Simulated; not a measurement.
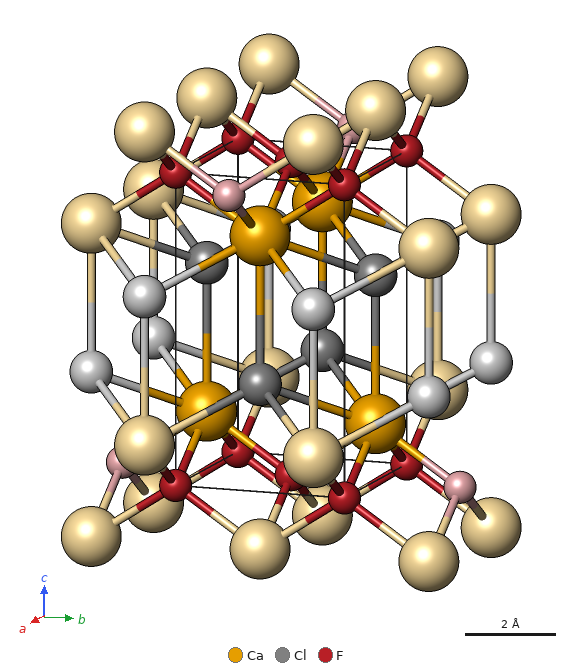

Structure drawing (ball-and-stick), viewed slightly off an axis. The conventional unit cell is outlined; an atom on or near a face, edge or corner is repeated at each equivalent position. The bonded neighbours beyond the faces are included, in fainter colours.

CaClF, PbFCl type, space group P4/nmm (No. 129), a = 4.004 Å, b = 4.004 Å, c = 7.116 Å, α = 90.00°, β = 90.00°, γ = 90.00°. The model was built from a structure based on an entry of the Crystallography Open Database. The cell was then strained or its atoms displaced on purpose. It was the input of a calculation with the program.

This one geometry was computed with an electronic-structure code (DFT, plane waves, PAW) at three levels of theory: HSE06, r2SCAN and PBE. It was relaxed with r2SCAN and then strained.

**Which level gives the highest pressure at this volume, and what does that say about its equilibrium volume?**

Highest: PBE (-2.5 GPa), which points to the largest equilibrium volume. Lowest, with the smallest volume: r2SCAN (-4.5 GPa). Levels within 0.5 GPa of each other can't be told apart.

**How does the band gap change with the level of theory?**

PBE: a gap of 5.60 eV, indirect, though the smallest direct gap is only 1 meV larger; r2SCAN: a gap of 6.31 eV, indirect, though the smallest direct gap is only 1 meV larger; HSE06: a gap of 7.04 eV, indirect, though the smallest direct gap is only 7 meV larger.

**Collect the results in a table.**

| level | cutoff (eV) | k-mesh of the run's cell | gap (eV) | pressure (GPa) |
| --- | --- | --- | --- | --- |
| HSE06 | 420 | 4×4×2 | 7.04 | -3.6 |
| r2SCAN | 500 | 6×6×4 | 6.31 | -4.5 |
| PBE | 420 | 6×6×4 | 5.60 | -2.5 |

Gaps are taken on the k-mesh, the band path or extra points of each run.

Wall-clock times with 6 atoms in the input: PBE single point, 2.2 s; r2SCAN single point, 5.5 s; HSE06 single point, 38 s. They ran on 4 threads of Arm Neoverse V1. Launch command: `dft run input.yaml --threads 4 --pin off --max-ram 4608MiB --backend cpu --events-out ev --progress --plain --runs-dir out`. The times give a sense of scale, and aren't a controlled comparison. The hosts were shared, so the times are rough. The program was a development build.
